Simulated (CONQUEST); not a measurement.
## Geometry relaxation, with input and output: Bi (part 1 of 3)

Bi (2 atoms in the cell), computed with Kohn-Sham DFT of a periodic cell, OLYP, PseudoDojo NC PBE, no spin polarisation (CONQUEST 1.3).

The structure derives from a Materials Project entry. It belongs to a series of runs on one base structure; here: atoms of the box moved at random by about 0.05 A.

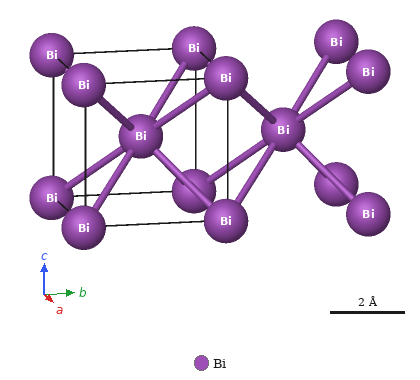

*The starting structure (ball-and-stick view of the cell of the calculation, repeated 1 × 2 × 1, seen slightly off an axis).*

Near neighbours in the crystal (not all of them lie inside the picture): Bi has 8 Bi at 3.35 to 3.51 Å.

## The input
```
IO.Title Bi
IO.Coordinates coords.dat
IO.FractionalAtomicCoords F
IO.Iprint 2
IO.Iprint_init 1
General.NumberOfSpecies 1
General.PseudopotentialType hamann
General.FunctionalType -110131
General.DifferentFunctional T
AtomMove.TypeOfRun sqnm
AtomMove.FullStress T
Grid.GridCutoff 100
DM.SolutionMethod diagon
Diag.MPMesh T
Diag.GammaCentred T
Diag.MPMeshX 4
Diag.MPMeshY 4
Diag.MPMeshZ 4
Diag.kT 0.00367493
minE.SCTolerance 1e-6
SC.MaxIters 100
IO.AtomChargeOutput T
AtomMove.NumSteps 30
AtomMove.WriteExtXYZ T
AtomMove.OutputFreq 1
AtomMove.WriteXSF F
AtomMove.MaxForceTol 1e-3
%block ChemicalSpeciesLabel
1 208.980 Bi
%endblock
```

Launch command:
```bash
Conquest
```

## The program's output
```
Simulation cell dimensions:     7.4887 a0 x     7.4887 a0 x     7.4887 a0

      Atomic coordinates (a0)
         Atom         X         Y         Z  Species
            1    0.0250    7.3887    7.4594        1
            2    3.7003    3.7688    3.7860        1

         Monkhorst-Pack mesh:   4 x   4 x   4 gamma-centred
        This calculation includes non-local pseudopotentials,
         with a maximum core radius of      7.45031468

    Job title: Bi
    Job to be run: SQNM atomic relaxation

    Ground state search:
      Support functions represented with PAO basis
      1:1 PAO to SF mapping
      Non-spin-polarised electrons
      Solving for the K matrix using diagonalisation
      Using Fermi-Dirac smearing

    Integration grid size:     36 x   36 x   36

    Integration grid spacing:  0.208 a0 x 0.208 a0 x 0.208 a0

    Number of species:  1
    --------------------------------------------------------
    |   #  mass (au)  Charge (e)  SF Rad (a0)  NSF  Label  |
    --------------------------------------------------------
    |   1    208.980      15.000        7.697   14  Bi     |
    --------------------------------------------------------
          SCF tolerance:                 0.00000100
          SCF iterations:               100

    LibXC version:  6. 2. 2
    Using the GGA functional Handy & Cohen OPTX 01
    Using the GGA functional Lee, Yang & Parr

           radial cut-off to be used is taken to be max PAO cut-off radius for this species:    7.450315

           greatest ang. mom. for making density from PAOs:  2
    Minimum blocs/proc is      729. Maximum blocs/proc is      729
    set_atom_dens: In set_atomic_density, electrons :      30.000000000000
 matrix_size & matrix_size_padH =           28          28

    Screened ion int: energy:    -123.045870887746 Ha

    sqnm: starting SQNM atomic relaxation
    sqnm: Tolerance:   0.0010 Ha/a0 Maximum steps:   30
      PulayMixSC: Starting Pulay mixing, A_up =  0.500 A_dn =  0.500
      PulayMixSC: Spin non-polarised calculation.
          Harris-Foulkes Energy            :      -164.661989536661849 Ha
          Free Energy (E-TS)               :      -164.662922240156746 Ha
      PulayMixSC: Pulay iteration     1 residual:              0.55306E-03
          Harris-Foulkes Energy            :      -164.661838820756060 Ha
          Free Energy (E-TS)               :      -164.662768828116299 Ha
      PulayMixSC: Pulay iteration     2 residual:              0.26475E-03
          Harris-Foulkes Energy            :      -164.661911086557410 Ha
          Free Energy (E-TS)               :      -164.662839088333072 Ha
      PulayMixSC: Pulay iteration     3 residual:              0.77375E-04
          Harris-Foulkes Energy            :      -164.661915827832047 Ha
          Free Energy (E-TS)               :      -164.662843497012801 Ha
      PulayMixSC: Pulay iteration     4 residual:              0.18377E-05
          Harris-Foulkes Energy            :      -164.661915885868069 Ha
          Free Energy (E-TS)               :      -164.662843582336706 Ha
      PulayMixSC: Pulay iteration     5 residual:              0.29048E-06
      PulayMixSC: Reached SCF tolerance of  0.29048E-06 after      5 iterations
      | Number of electrons      =        30.000052
      | GS Energy as E-(1/2)TS   =      -164.662379734102387 Ha
      | Free Energy as E-TS      =      -164.662843582336706 Ha
      |* Harris-Foulkes energy   =      -164.661915885868069 Ha
      |* DFT total energy        =      -164.661915885820520 Ha

      force: Forces on atoms (Ha/a0)
      force:  Atom   X              Y              Z
      force:     1  -0.0015810964   0.0027906910   0.0016111166
      force:     2   0.0015829623  -0.0027438910  -0.0016215530

      force: Maximum force :        0.00279069(Ha/a0) on atom         1 in y direction
      force: Force Residual:        0.00357405 Ha/a0
      force: Total stress:         -3.47346049     0.10897559     0.06467891 GPa
                             0.10897559    -3.35550647    -0.11186567
                             0.06467891    -0.11186567    -3.47546206
      force: Average pressure:      3.43480967 GPa

      get_E_and_F: Change in energy during last step of electronic optimisation: -0.58036E-07

    GeomOpt - Iter:    0 MaxF:   0.00279069 Ha/a0 E:    -164.66191589 Ha dE:     0.00000000 Ha

      back_lm: Initial energy is      -164.661916 Ha
      PulayMixSC: Starting Pulay mixing, A_up =  0.500 A_dn =  0.500
      PulayMixSC: Spin non-polarised calculation.
          Harris-Foulkes Energy            :      -164.661941067060297 Ha
          Free Energy (E-TS)               :      -164.662868446908419 Ha
      PulayMixSC: Pulay iteration     1 residual:              0.56871E-05
          Harris-Foulkes Energy            :      -164.661940635018851 Ha
          Free Energy (E-TS)               :      -164.662867953089517 Ha
      PulayMixSC: Pulay iteration     2 residual:              0.20055E-05
          Harris-Foulkes Energy            :      -164.661941010649457 Ha
          Free Energy (E-TS)               :      -164.662868299510791 Ha
      PulayMixSC: Pulay iteration     3 residual:              0.48278E-06
      PulayMixSC: Reached SCF tolerance of  0.48278E-06 after      3 iterations
      | Number of electrons      =        30.000044
      | GS Energy as E-(1/2)TS   =      -164.662404655080110 Ha
      | Free Energy as E-TS      =      -164.662868299510791 Ha
      |* Harris-Foulkes energy   =      -164.661941010649457 Ha
      |* DFT total energy        =      -164.661941010504933 Ha
      get_E_and_F: Change in energy during last step of electronic optimisation: -0.37563E-06

      force: Forces on atoms (Ha/a0)
      force:  Atom   X              Y              Z
      force:     1  -0.0014911747   0.0026798936   0.0015422962
      force:     2   0.0015147783  -0.0026187649  -0.0015400086

      force: Maximum force :        0.00267989(Ha/a0) on atom         1 in y direction
      force: Force Residual:        0.00341381 Ha/a0
      force: Total stress:         -3.47939307     0.11773153     0.07794291 GPa
                             0.11773153    -3.36206523    -0.11041988
                             0.07794291    -0.11041988    -3.47488161
      force: Average pressure:      3.43877997 GPa

      back_lm: Exit after    1 iterations with energy      -164.661941 Ha

      Simulation cell dimensions:     7.4887 a0 x     7.4887 a0 x     7.4887 a0

      Atomic coordinates (a0)
         Atom         X         Y         Z  Species
            1    0.0234    7.3915    7.4610        1
            2    3.7019    3.7661    3.7844        1
    sqnm: search direction has magnitude          0.00246867

    GeomOpt - Iter:    1 MaxF:   0.00267989 Ha/a0 E:    -164.66194101 Ha dE:    -0.00002512 Ha

    Force Residual:              0.00341381 Ha/a0
    Maximum force:               0.00267989 Ha/a0
    Force tolerance:             0.00100000 Ha/a0
    Energy change:              -0.00002512 Ha
      single_step: initial energy is      -164.661941 Ha
      PulayMixSC: Starting Pulay mixing, A_up =  0.500 A_dn =  0.500
      PulayMixSC: Spin non-polarised calculation.
          Harris-Foulkes Energy            :      -164.661957147440603 Ha
          Free Energy (E-TS)               :      -164.662884256272292 Ha
      PulayMixSC: Pulay iteration     1 residual:              0.39714E-05
          Harris-Foulkes Energy            :      -164.661957472757933 Ha
          Free Energy (E-TS)               :      -164.662884515396968 Ha
      PulayMixSC: Pulay iteration     2 residual:              0.13875E-05
          Harris-Foulkes Energy            :      -164.661957550368129 Ha
          Free Energy (E-TS)               :      -164.662884580333980 Ha
      PulayMixSC: Pulay iteration     3 residual:              0.33865E-06
      PulayMixSC: Reached SCF tolerance of  0.33865E-06 after      3 iterations
      | Number of electrons      =        30.000045
      | GS Energy as E-(1/2)TS   =      -164.662421065351054 Ha
      | Free Energy as E-TS      =      -164.662884580333980 Ha
      |* Harris-Foulkes energy   =      -164.661957550368129 Ha
      |* DFT total energy        =      -164.661957550299206 Ha
      get_E_and_F: Change in energy during last step of electronic optimisation: -0.77610E-07

      force: Forces on atoms (Ha/a0)
      force:  Atom   X              Y              Z
      force:     1  -0.0014177298   0.0025786153   0.0014881396
      force:     2   0.0014506973  -0.0025360475  -0.0015067186

      force: Maximum force :        0.00257862(Ha/a0) on atom         1 in y direction
      force: Force Residual:        0.00329242 Ha/a0
      force: Total stress:         -3.47914285     0.10448532     0.07502372 GPa
                             0.10448532    -3.36927196    -0.11287925
                             0.07502372    -0.11287925    -3.47047115
      force: Average pressure:      3.43962865 GPa

      Simulation cell dimensions:     7.4887 a0 x     7.4887 a0 x     7.4887 a0

      Atomic coordinates (a0)
         Atom         X         Y         Z  Species
            1    0.0224    7.3935    7.4621        1
            2    3.7030    3.7642    3.7833        1
    sqnm: search direction has magnitude          0.00238352

    GeomOpt - Iter:    2 MaxF:   0.00257862 Ha/a0 E:    -164.66195755 Ha dE:    -0.00001654 Ha

    Force Residual:              0.00329242 Ha/a0
    Maximum force:               0.00257862 Ha/a0
    Force tolerance:             0.00100000 Ha/a0
    Energy change:              -0.00001654 Ha
      single_step: initial energy is      -164.661958 Ha
      PulayMixSC: Starting Pulay mixing, A_up =  0.500 A_dn =  0.500
      PulayMixSC: Spin non-polarised calculation.
          Harris-Foulkes Energy            :      -164.661972951297884 Ha
          Free Energy (E-TS)               :      -164.662899796420533 Ha
      PulayMixSC: Pulay iteration     1 residual:              0.38209E-05
          Harris-Foulkes Energy            :      -164.661972763062607 Ha
          Free Energy (E-TS)               :      -164.662899566733444 Ha
      PulayMixSC: Pulay iteration     2 residual:              0.13422E-05
          Harris-Foulkes Energy            :      -164.661972814673618 Ha
          Free Energy (E-TS)               :      -164.662899607425345 Ha
      PulayMixSC: Pulay iteration     3 residual:              0.32522E-06
      PulayMixSC: Reached SCF tolerance of  0.32522E-06 after      3 iterations
      | Number of electrons      =        30.000045
      | GS Energy as E-(1/2)TS   =      -164.662436211049481 Ha
      | Free Energy as E-TS      =      -164.662899607425345 Ha
      |* Harris-Foulkes energy   =      -164.661972814673618 Ha
      |* DFT total energy        =      -164.661972814608362 Ha
      get_E_and_F: Change in energy during last step of electronic optimisation: -0.51611E-07

      force: Forces on atoms (Ha/a0)
      force:  Atom   X              Y              Z
      force:     1  -0.0013680857   0.0024710259   0.0014137210
      force:     2   0.0013982801  -0.0024213100  -0.0014383957

      force: Maximum force :        0.00247103(Ha/a0) on atom         1 in y direction
      force: Force Residual:        0.00315144 Ha/a0
      force: Total stress:         -3.45958113     0.10303858     0.06744399 GPa
                             0.10303858    -3.34846466    -0.08944179
                             0.06744399    -0.08944179    -3.44925287
      force: Average pressure:      3.41909955 GPa

      Simulation cell dimensions:     7.4887 a0 x     7.4887 a0 x     7.4887 a0

      Atomic coordinates (a0)
         Atom         X         Y         Z  Species
            1    0.0213    7.3953    7.4632        1
            2    3.7041    3.7623    3.7822        1
    sqnm: search direction has magnitude          0.00228600

    GeomOpt - Iter:    3 MaxF:   0.00247103 Ha/a0 E:    -164.66197281 Ha dE:    -0.00001526 Ha

    Force Residual:              0.00315144 Ha/a0
    Maximum force:               0.00247103 Ha/a0
    Force tolerance:             0.00100000 Ha/a0
    Energy change:              -0.00001526 Ha
      single_step: initial energy is      -164.661973 Ha
      PulayMixSC: Starting Pulay mixing, A_up =  0.500 A_dn =  0.500
      PulayMixSC: Spin non-polarised calculation.
          Harris-Foulkes Energy            :      -164.661986876473094 Ha
          Free Energy (E-TS)               :      -164.662913508445598 Ha
      PulayMixSC: Pulay iteration     1 residual:              0.36641E-05
          Harris-Foulkes Energy            :      -164.661986712597241 Ha
          Free Energy (E-TS)               :      -164.662913305936883 Ha
      PulayMixSC: Pulay iteration     2 residual:              0.12887E-05
          Harris-Foulkes Energy            :      -164.661986724561189 Ha
          Free Energy (E-TS)               :      -164.662913309232920 Ha
      PulayMixSC: Pulay iteration     3 residual:              0.31183E-06
      PulayMixSC: Reached SCF tolerance of  0.31183E-06 after      3 iterations
      | Number of electrons      =        30.000043
      | GS Energy as E-(1/2)TS   =      -164.662450016897054 Ha
      | Free Energy as E-TS      =      -164.662913309232920 Ha
      |* Harris-Foulkes energy   =      -164.661986724561189 Ha
      |* DFT total energy        =      -164.661986724501219 Ha
      get_E_and_F: Change in energy during last step of electronic optimisation: -0.11964E-07

      force: Forces on atoms (Ha/a0)
      force:  Atom   X              Y              Z
      force:     1  -0.0013160512   0.0023955570   0.0013771960
      force:     2   0.0013314974  -0.0023354648  -0.0014019915

      force: Maximum force :        0.00239556(Ha/a0) on atom         1 in y direction
      force: Force Residual:        0.00304633 Ha/a0
      force: Total stress:         -3.44133197     0.09245708     0.06928490 GPa
                             0.09245708    -3.34199228    -0.08583895
                             0.06928490    -0.08583895    -3.43443236
      force: Average pressure:      3.40591887 GPa

      Simulation cell dimensions:     7.4887 a0 x     7.4887 a0 x     7.4887 a0

      Atomic coordinates (a0)
         Atom         X         Y         Z  Species
            1    0.0204    7.3971    7.4642        1
            2    3.7051    3.7606    3.7811        1
    sqnm: search direction has magnitude          0.00220844

    GeomOpt - Iter:    4 MaxF:   0.00239556 Ha/a0 E:    -164.66198672 Ha dE:    -0.00001391 Ha

    Force Residual:              0.00304633 Ha/a0
    Maximum force:               0.00239556 Ha/a0
    Force tolerance:             0.00100000 Ha/a0
    Energy change:              -0.00001391 Ha
      single_step: initial energy is      -164.661987 Ha
      PulayMixSC: Starting Pulay mixing, A_up =  0.500 A_dn =  0.500
      PulayMixSC: Spin non-polarised calculation.
          Harris-Foulkes Energy            :      -164.662000334633746 Ha
          Free Energy (E-TS)               :      -164.662926689572487 Ha
      PulayMixSC: Pulay iteration     1 residual:              0.35381E-05
          Harris-Foulkes Energy            :      -164.662000298804799 Ha
          Free Energy (E-TS)               :      -164.662926613343302 Ha
      PulayMixSC: Pulay iteration     2 residual:              0.12465E-05
          Harris-Foulkes Energy            :      -164.662000326642044 Ha
          Free Energy (E-TS)               :      -164.662926632468015 Ha
      PulayMixSC: Pulay iteration     3 residual:              0.30105E-06
      PulayMixSC: Reached SCF tolerance of  0.30105E-06 after      3 iterations
      | Number of electrons      =        30.000045
      | GS Energy as E-(1/2)TS   =      -164.662463479555043 Ha
      | Free Energy as E-TS      =      -164.662926632468015 Ha
      |* Harris-Foulkes energy   =      -164.662000326642044 Ha
      |* DFT total energy        =      -164.662000326586337 Ha
      get_E_and_F: Change in energy during last step of electronic optimisation: -0.27837E-07

      force: Forces on atoms (Ha/a0)
      force:  Atom   X              Y              Z
      force:     1  -0.0012772254   0.0023254561   0.0013062378
      force:     2   0.0012974561  -0.0022519372  -0.0013416043
```
